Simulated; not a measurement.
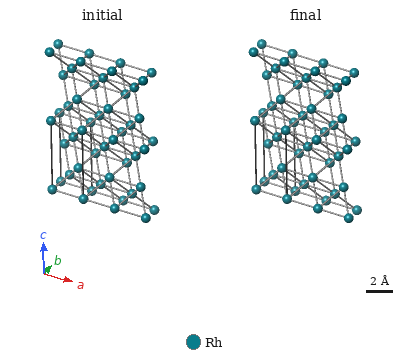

The structure of a crystal of Rh (set up in I4/mmm) before (left) and after (right) a relaxation, at one scale.

The picture is a ball-and-stick view of the reduced cell, repeated 3 × 1 × 2 with one cell outlined, seen from a free direction. Lengths and directions refer to the drawn axes.

Case: film's bulk on the substrate's plane, third vector and atoms relaxed.

These are results of DFT LDA, scalar-relativistic, plane waves, PAW, not measurements.

The input:
```yaml
crystal:
  lattice:
    - [5.6033815906, 0.0, 0.0]
    - [0.0, 5.6033815906, 0.0]
    - [-1.6810144772, -0.5603381591, 2.0109548954]
  atoms:
    - { symbol: Rh, position: [0.0, 0.0, 0.0] }
    - { symbol: Rh, position: [0.2, 0.4, 0.0] }
    - { symbol: Rh, position: [0.4, 0.8, 0.0] }
    - { symbol: Rh, position: [0.6, 0.2, 0.0] }
    - { symbol: Rh, position: [0.8, 0.6, 0.0] }
basis:
  ecutwfc: 420
kpoints:
  mp_grid: { grid: [6, 6, 17] }
hamiltonian:
  xc: lda
scf:
  occupations: { method: gaussian, width: 0.1 }
output:
  forces: true
  stress: true
  eigenvalues: true
relax:
  adjacent_minimum: "off"
  f_tol: 0.01
  max_steps: 50
  cell: { fix: [a, b, gamma], stress_tol: 0.1 }
```

Command:
```bash
dft run input.yaml --threads 8 --pin off --max-ram 20480MiB --backend cpu --events-out ev --progress --plain --runs-dir out
```

### Describe what moved and what it gained.

The energy falls by 4.3 meV per atom in 3 accepted moves (4 points after the start). All forces vanish by symmetry, so only the cell relaxes. Pressure: 19.83 GPa at the start and 25.17 GPa at the end. At 1 point the geometry stayed and the basis and grid were re-selected for the new cell (energy shift of 0.1 meV per atom at most each time). No atom moves by more than 0.005 Å relative to the cell. The volume changes by −1.5 %, with a 2.680 → 2.658 Å (−0.8 %), b 4.443 → 4.432 Å (−0.3 %), c unchanged at 5.603 Å, β 102.1° → 102.2°, γ 100.8° → 101.5°. Some distances before and after: Rh1–Rh1 2.680 → 2.658 Å. The space group stays I4/mmm (No. 139).

Run time: the LDA cell relaxation behind this (5 atoms in its input) needed 1.8 min on 8 threads of AMD EPYC (Zen 3), with a peak memory of 1 GiB. The host was shared with other jobs. The program was a development build.
